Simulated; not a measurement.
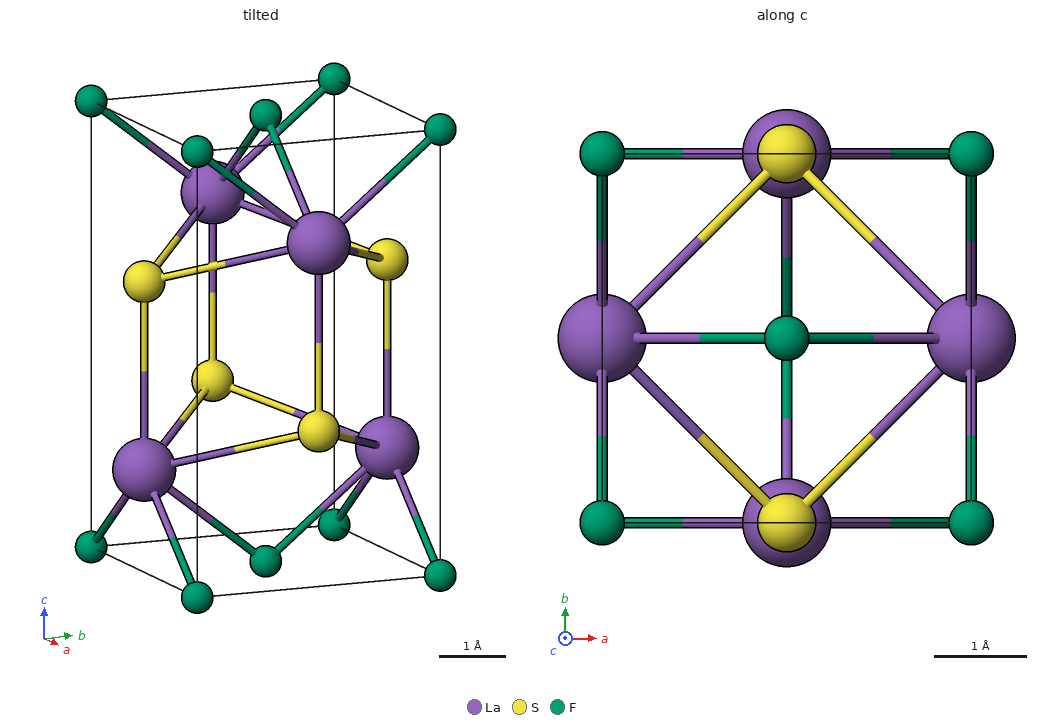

Structure drawing (ball-and-stick), viewed slightly off an axis and along the c axis. The edges of the conventional unit cell are marked.

LaSF, PbFCl type, space group P4/nmm (No. 129), a = 4.054 Å, b = 4.054 Å, c = 6.972 Å, α = 90.00°, β = 90.00°, γ = 90.00°. The structure was taken from a structure as deposited in the Crystallography Open Database. Earlier steps of the study may have refined or changed the cell and positions. It was run through an electronic-structure code as a DFT input.

This one geometry was computed with an electronic-structure code (DFT, plane waves, PAW) at six levels of theory: r2SCAN, PBE, r2SCAN0, PBE with spin-orbit coupling, dielectric-dependent PBE0 (fraction 1/eps_inf of PBE) and LDA. It was relaxed beforehand with r2SCAN.

> Which level gives the highest pressure at this volume, and what does that say about its equilibrium volume?

Highest: PBE (0.8 GPa) and PBE with spin-orbit coupling (0.8 GPa), which points to the largest equilibrium volume. Lowest, with the smallest volume: LDA (-6.0 GPa). Levels within 0.5 GPa of each other can't be told apart.

> How does the band gap change with the level of theory?

LDA: a gap of 1.34 eV, direct; PBE with spin-orbit coupling: a gap of 1.46 eV, direct; PBE: a gap of 1.49 eV, direct; r2SCAN: a gap of 1.87 eV, direct; dielectric-dependent PBE0 (fraction 1/eps_inf of PBE): a gap of 2.64 eV, direct; r2SCAN0: a gap of 3.37 eV, direct.

> Collect the results in a table.

| level | cutoff (eV) | k-mesh of the run's cell | gap (eV) | pressure (GPa) |
| --- | --- | --- | --- | --- |
| r2SCAN | 500 | 6×6×4 | 1.87 | 0.0 |
| PBE | 420 | 6×6×4 | 1.49 | 0.8 |
| r2SCAN0 | 500 | 4×4×2 | 3.37 | -0.7 |
| PBE with spin-orbit coupling | 420 | 6×6×4 | 1.46 | 0.8 |
| dielectric-dependent PBE0 (fraction 1/eps_inf of PBE) | 420 | 4×4×2 | 2.64 | -0.2 |
| LDA | 420 | 6×6×4 | 1.34 | -6.0 |

Gaps are taken on the k-mesh, the band path or extra points of each run.

Run times: 6 timed runs behind this (inputs of 6 atoms) took 3.8 to 37 s of wall time each (median 6.8 s), on 2 threads of AMD EPYC 7R13 (Zen 3), plus one NVIDIA H100 GPU for 3 of the runs. For example: LDA single point, 3.8 s on 2 threads; PBE band structure, 5.9 s on 2 threads; r2SCAN single point, 7.7 s on 2 threads; r2SCAN0 single point, 36 s on one NVIDIA H100 GPU, with 2 threads. This isn't a like-for-like benchmark. The hosts were shared, so the times are rough. The program was a development build.
